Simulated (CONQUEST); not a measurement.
## A series of single points on AgCl

System: AgCl (Fm-3m, 4 atoms in the cell).
Method: Kohn-Sham DFT of a periodic cell, PBEsol, PseudoDojo NC PBEsol, no spin polarisation (CONQUEST 1.3).

The 7 runs differ only in the geometry, by an even scaling of the cell at fixed fractional positions. The structure derives from an entry of the Crystallography Open Database.

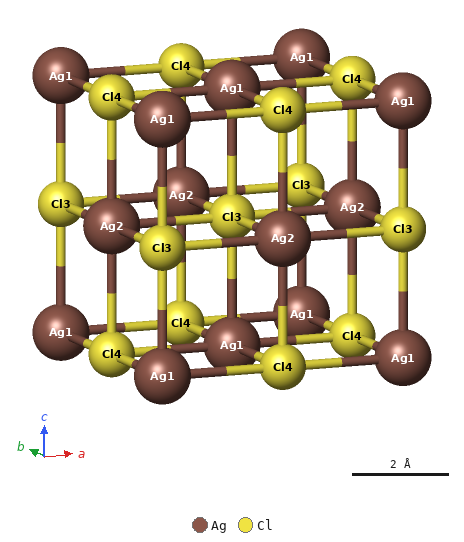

Figure 1. The structure of run 4 (ball-and-stick view of the cell 2 times as large as that of the calculation, set on its symmetry axes, seen slightly off an axis; atoms are numbered from 1 in the order of the input). An atom can appear more than once, as a periodic image.

**Input of run 4**
```
IO.Title AgCl
IO.Coordinates coords.dat
IO.FractionalAtomicCoords T
IO.Iprint 2
IO.Iprint_init 1
General.NumberOfSpecies 2
General.PseudopotentialType hamann
AtomMove.TypeOfRun static
AtomMove.FullStress T
Grid.PointsAlongX 40
Grid.PointsAlongY 40
Grid.PointsAlongZ 60
DM.SolutionMethod diagon
Diag.MPMesh T
Diag.GammaCentred T
Diag.MPMeshX 7
Diag.MPMeshY 7
Diag.MPMeshZ 5
Diag.kT 0.00183747
minE.SCTolerance 1e-6
SC.MaxIters 100
IO.AtomChargeOutput T
%block ChemicalSpeciesLabel
1 107.870 Ag
2 35.450 Cl
%endblock
```

Command:
```bash
OMP_NUM_THREADS=1 Conquest
```

Lattice vectors (Å) and fractional positions of run 4:
```
   3.867874    0.000000    0.000000
   0.000000    3.867874    0.000000
   0.000000    0.000000    5.470000
Ag  0.000000  0.000000  0.000000
Ag  0.500000  0.500000  0.500000
Cl  0.000000  0.000000  0.500000
Cl  0.500000  0.500000  0.000000
```

Run 6 has the same physical settings and fractional positions; its lattice vectors (Å) are:
```
   3.918773    0.000000    0.000000
   0.000000    3.918773    0.000000
   0.000000    0.000000    5.541982
```

**Results, with one run withheld**

```tsv
run	volume per atom (Å³)	free energy per atom, from the lowest run given (meV)	pressure (GPa)	gap on the mesh (eV)
1	19.231	19.78	4.71	1.04
2	19.640	10.33	2.99	1.02
3	20.049	3.94	1.93	1.01
4	20.458	0.52	0.79	1.01
5	20.868	0.00	−0.43	1.01
6	21.277	?	?	?
7	21.686	6.70	−2.15	1.00
```

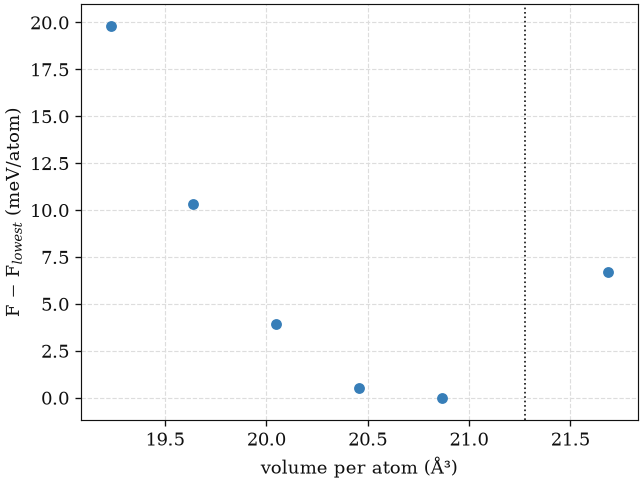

Figure 2. Free energy per atom of the runs given; the dotted line marks run 6.

Estimate the energy of run 6 from the others.

A cubic polynomial in V^(−2/3) (the Birch–Murnaghan form), fitted to the 6 runs given, misses them by at most 0.03 meV per atom. With x = V^(−2/3) − 0.13440 Å⁻², it reads F = 1.553 + 1712.8 x + 4.2523e+05 x² − 3.8508e+06 x³ (meV per atom). At run 6 it gives 2.07 meV per atom, and the run itself gives 2.17. The slope of the fit gives a pressure −dF/dV of −1.33 GPa there, and the run prints −1.27 GPa. The two needn't agree exactly: the fit is approximate, and the printed stress carries an error of its own. The fit has its minimum at 20.748 Å³ per atom, where V d²F/dV² gives 53.9 GPa: the bulk modulus at this level, since symmetry fixes the shape and the positions. The gap on the mesh lies between 1.00 eV (run 6) and 1.04 eV (run 1); run 6 has 1.00 eV. These are gaps of this functional on this mesh, which can miss the band edges; they aren't the measured gap.

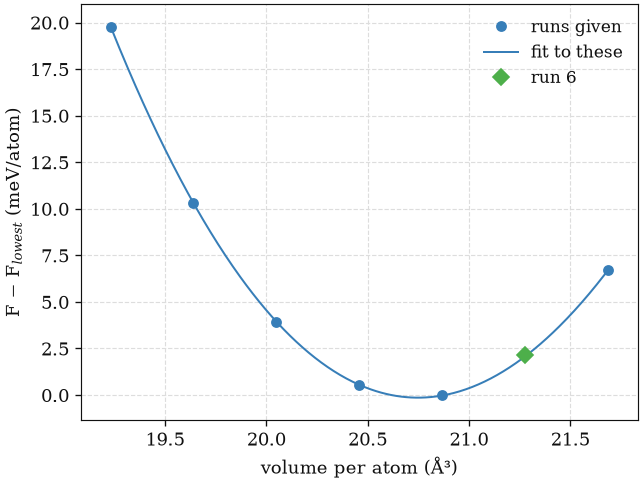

Figure 3. The fit and the withheld run.

**Some lines of the output (run 6)**
```
[...]
          Free Energy (E-TS)               :      -342.551522736642539 Ha
          DFT Total Energy                 :      -342.528728049179335 Ha
          DFT Total Energy                 :      -342.541237155808801 Ha
          Free Energy (E-TS)               :      -342.542565305717403 Ha
          DFT Total Energy                 :      -342.542496591968302 Ha
          Free Energy (E-TS)               :      -342.542509789139388 Ha
          DFT Total Energy                 :      -342.542509548103908 Ha
          Free Energy (E-TS)               :      -342.542509701886786 Ha
          DFT Total Energy                 :      -342.542509639456739 Ha
          Free Energy (E-TS)               :      -342.542509674317273 Ha
          DFT Total Energy                 :      -342.542509642676237 Ha
      | Free Energy as E-TS      =      -342.542509674317273 Ha
      |* DFT total energy        =      -342.542509642676237 Ha
    force: Average pressure:     -1.26560139 GPa
```

Notes: With a small basis of atomic orbitals these values can differ much from converged plane-wave results.

Timing: 7 timed runs behind this (PBEsol equation of state) took 51 to 63 s of wall time each (median 61 s), on one thread of AMD EPYC 7R43 (Zen 3). The hosts were shared, so the times are rough.
